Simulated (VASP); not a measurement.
Geometry relaxation of RuSi

- system: RuSi (Pm-3m, 2 atoms in the cell)
- method: Kohn-Sham DFT of a periodic cell, LDA, VASP PAW LDA potentials, recommended, release 54, no spin polarisation (VASP 6.6.1)

The structure derives from a Materials Project entry.

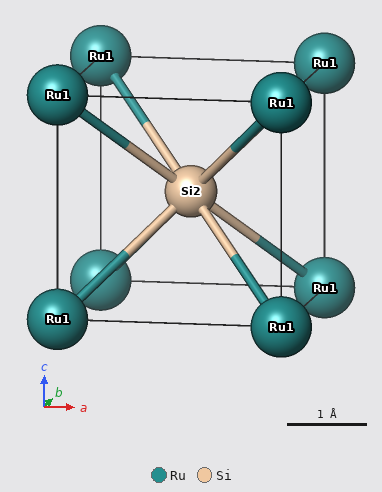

The starting structure (ball-and-stick view of the cell of the calculation, seen slightly off an axis; atoms are numbered from 1 in the order of the input). Near neighbours in the crystal (not all of them lie inside the picture): Ru has 8 Si at 2.53 Å; Si has 8 Ru at 2.53 Å.

## Key numbers

| quantity | value |
| --- | --- |
| outcome | converged |
| space group (tolerance 0.01 Å) | Pm-3m (221) |
| electrons treated | 18 |
| free energy | −18.0717 eV |
| Fermi energy | 14.277 eV |
| gap on the k-point mesh | none (metallic) |
| pressure | −0.06 GPa |
| final volume | 24.35 Å³ |
| largest force (length of the vector) at the end | under 0.001 eV/Å |
| final cell | a = 2.898 Å, b = 2.898 Å, c = 2.898 Å, α = 90.00°, β = 90.00°, γ = 90.00° |
| hardware | 1 thread of Intel Xeon (Emerald Rapids), 450 GiB of memory available, shared host |
| wall time | 89 s (CPU time 30 s; the host was busy) |
| peak memory | 0.12 GiB |

## Notes

Settings noted for this run: EDIFF set to 0.0001; KSPACING set to 0.4. The settings depart from the standard set-up of this series, which can bear on the numbers.

## INCAR
```
ENCUT = 600.000000
KSPACING = 0.400000
SIGMA = 0.050000
EDIFF = 1.00e-04
ALGO = Normal
PREC = Accurate
ISIF = 2
ISMEAR = -5
NELM = 80
LASPH = .TRUE.
LCHARG = .FALSE.
LWAVE = .FALSE.
LREAL = .FALSE.
```

## POSCAR
```
SiRu
1.0
    2.9161240700      0.0000000000      0.0000000000
    0.0000000000      2.9161240700      0.0000000000
    0.0000000000      0.0000000000      2.9161240700
Ru Si
1 1
Direct
    0.0000000000      0.0000000000      0.0000000000
    0.5000000000      0.5000000000      0.5000000000
```

Run as:
```bash
python run.py
```

## OSZICAR
```
N       E                     dE             d eps       ncg     rms          rms(c)
DAV:   1     0.143430476432E+03    0.14343E+03   -0.11184E+04   520   0.154E+03
DAV:   2    -0.155606789481E+02   -0.15899E+03   -0.15490E+03   575   0.391E+02
DAV:   3    -0.187818150182E+02   -0.32211E+01   -0.31945E+01   630   0.546E+01
DAV:   4    -0.188150353386E+02   -0.33220E-01   -0.33164E-01   575   0.555E+00
DAV:   5    -0.188158031101E+02   -0.76777E-03   -0.76886E-03   686   0.707E-01    0.178E+01
DAV:   6    -0.181862820623E+02    0.62952E+00   -0.37705E+00   530   0.216E+01    0.437E+00
DAV:   7    -0.180969723833E+02    0.89310E-01   -0.43022E-01   530   0.758E+00    0.415E+00
DAV:   8    -0.180719951957E+02    0.24977E-01   -0.45723E-02   530   0.199E+00    0.313E-01
DAV:   9    -0.180718117730E+02    0.18342E-03   -0.42405E-04   647   0.210E-01    0.232E-01
DAV:  10    -0.180717430078E+02    0.68765E-04   -0.18212E-04   310   0.182E-01
   1 F= -.18071743E+02 E0= -.18071743E+02  d E =0.000000E+00
```

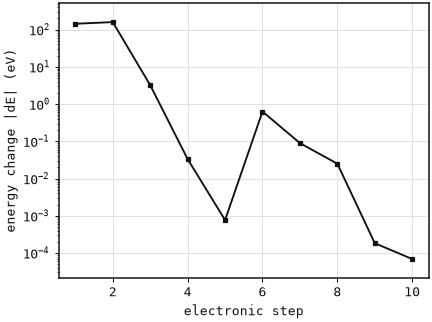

Convergence of the self-consistent field: energy change |dE| against the electronic step. It takes 10 electronic steps. The density is held fixed in the first few steps, and dE rises again when its update begins.

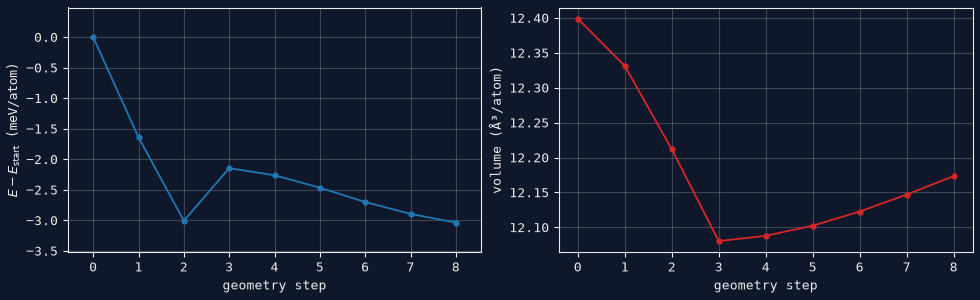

Progress of the relaxation, step by step (steps are counted from 0).

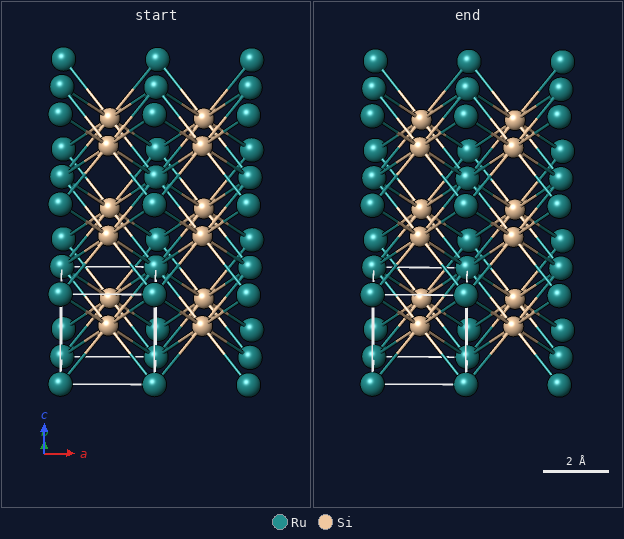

Before (left) and after (right) the relaxation, at one scale (ball-and-stick view of the cell of the calculation, repeated 2 × 2 × 3, seen at an oblique angle). After 8 geometry steps the energy has fallen by 3.0 meV per atom. All forces vanish by symmetry, so only the cell relaxes. The atoms keep their places relative to the cell (all moves are under 0.005 Å). The drawn cell changes as follows: a = b = c 2.916 → 2.898 Å (−0.6 %); the volume changes by −1.8 %. Among the contacts that change: Ru1–Si2 2.525 → 2.510 Å. The space group stays Pm-3m (No. 221). (Atoms are counted from 1 in the order of the input.)

## Trajectory as extended XYZ (Å, eV, eV/Å), 9 frames, from step=0 to step=8
```
2
Lattice="2.9161 0.0000 0.0000 0.0000 2.9161 0.0000 0.0000 0.0000 2.9161" Properties=species:S:1:pos:R:3:forces:R:3 step=0 energy=-18.06567
Ru    0.0000    0.0000    0.0000    0.0000   0.0000   0.0000
Si    1.4581    1.4581    1.4581    0.0000   0.0000   0.0000
2
Lattice="2.9108 0.0000 0.0000 0.0000 2.9108 0.0000 0.0000 0.0000 2.9108" Properties=species:S:1:pos:R:3:forces:R:3 step=1 energy=-18.06895
Ru    0.0000    0.0000    0.0000    0.0000   0.0000   0.0000
Si    1.4554    1.4554    1.4554    0.0000   0.0000   0.0000
2
Lattice="2.9014 0.0000 0.0000 0.0000 2.9014 0.0000 0.0000 0.0000 2.9014" Properties=species:S:1:pos:R:3:forces:R:3 step=2 energy=-18.07169
Ru    0.0000    0.0000    0.0000    0.0000   0.0000   0.0000
Si    1.4507    1.4507    1.4507    0.0000   0.0000   0.0000
2
Lattice="2.8909 0.0000 0.0000 0.0000 2.8909 0.0000 0.0000 0.0000 2.8909" Properties=species:S:1:pos:R:3:forces:R:3 step=3 energy=-18.06996
Ru    0.0000    0.0000    0.0000    0.0000   0.0000   0.0000
Si    1.4455    1.4455    1.4455    0.0000   0.0000   0.0000
2
Lattice="2.8915 0.0000 0.0000 0.0000 2.8915 0.0000 0.0000 0.0000 2.8915" Properties=species:S:1:pos:R:3:forces:R:3 step=4 energy=-18.07019
Ru    0.0000    0.0000    0.0000    0.0000   0.0000   0.0000
Si    1.4458    1.4458    1.4458    0.0000   0.0000   0.0000
2
Lattice="2.8927 0.0000 0.0000 0.0000 2.8927 0.0000 0.0000 0.0000 2.8927" Properties=species:S:1:pos:R:3:forces:R:3 step=5 energy=-18.07060
Ru    0.0000    0.0000    0.0000    0.0000   0.0000   0.0000
Si    1.4463    1.4463    1.4463    0.0000   0.0000   0.0000
2
Lattice="2.8943 0.0000 0.0000 0.0000 2.8943 0.0000 0.0000 0.0000 2.8943" Properties=species:S:1:pos:R:3:forces:R:3 step=6 energy=-18.07107
Ru    0.0000    0.0000    0.0000    0.0000   0.0000   0.0000
Si    1.4471    1.4471    1.4471    0.0000   0.0000   0.0000
2
Lattice="2.8962 0.0000 0.0000 0.0000 2.8962 0.0000 0.0000 0.0000 2.8962" Properties=species:S:1:pos:R:3:forces:R:3 step=7 energy=-18.07146
Ru    0.0000    0.0000    0.0000    0.0000   0.0000   0.0000
Si    1.4481    1.4481    1.4481    0.0000   0.0000   0.0000
2
Lattice="2.8983 0.0000 0.0000 0.0000 2.8983 0.0000 0.0000 0.0000 2.8983" Properties=species:S:1:pos:R:3:forces:R:3 step=8 energy=-18.07174
Ru    0.0000    0.0000    0.0000    0.0000   0.0000   0.0000
Si    1.4492    1.4492    1.4492    0.0000   0.0000   0.0000
```
